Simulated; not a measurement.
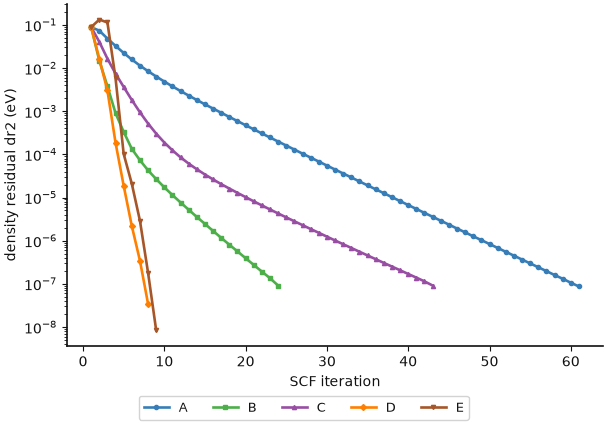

Several SCF runs on one cell, each with SCF settings of its own.
- system: RbPH₂O₄ (P2_1/m, 16 atoms in the cell)
- method: DFT, r2SCAN, PAW, plane waves, scalar-relativistic; cutoff 500 eV, 4×3×2 k-mesh, Fermi–Dirac smearing of 0.05 eV
All start from atomic densities corrected by a trained network.
Iteration limit: 70.

A: linear mixing, beta 0.1, no preconditioner
B: linear mixing, beta 0.7, Kerker
C: linear mixing, beta 0.4, Kerker
D: Anderson, beta 0.5, backtracking line search
E: Anderson, beta 1.0, history 12, no preconditioner

How did each run end?

Answer. Run D converged in 8 iterations. Run E converged in 9 iterations. Run B converged in 24 iterations. Run C converged in 43 iterations. Run A converged in 61 iterations.

The converged runs agree in energy within 1 meV per atom.

Run times: 5 timed runs behind this (inputs of 16 atoms) needed 13 to 51 s of wall time each (median 24 s), on 2 threads of Arm Neoverse V2. The hosts were shared, so the times are rough. The program was a development build.
